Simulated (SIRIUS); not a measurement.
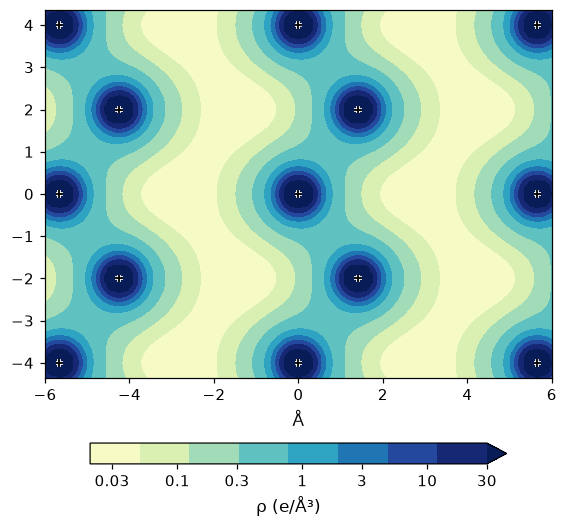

The electron density on a plane through atoms (crosses mark nuclei in the plane).

All numbers below come from SIRIUS, Kohn-Sham DFT of a periodic cell, PBEsol, all-electron FP-LAPW.

Candidates:
A. Te$_{2}$Mo, a = 3.56 Å, b = 3.56 Å, c = 17.52 Å, α = 90.00°, β = 90.00°, γ = 120.00°. Space group P-6m2; a cell that goes back to a database of computed crystals (as listed there, or changed since), not necessarily the ambient phase; spin-polarised.
B. As, a = 2.70 Å, b = 2.70 Å, c = 2.70 Å, α = 90.00°, β = 90.00°, γ = 90.00°. Space group Pm-3m; a cell that goes back to a database of computed crystals (as listed there, or changed since), not necessarily the ambient phase.
C. Ge, a = 5.66 Å, b = 5.66 Å, c = 5.66 Å, α = 90.00°, β = 90.00°, γ = 90.00°. Space group Fd-3m.

### Which system is this?

Candidate C: Ge on the (101) plane of the conventional cell, which holds Ge. Ge–Ge (2.45 Å): the density is about 0.5 e/Å³ at the midpoint.

Wall-clock times: PBEsol single point (2 runs), 16 to 43 s each on one thread of Arm Neoverse V2; PBEsol band structure (3 atoms), 12 min on one thread of Arm Neoverse V1. The times give a sense of scale, and aren't a controlled comparison. The hosts were shared with other jobs, which can slow a run.
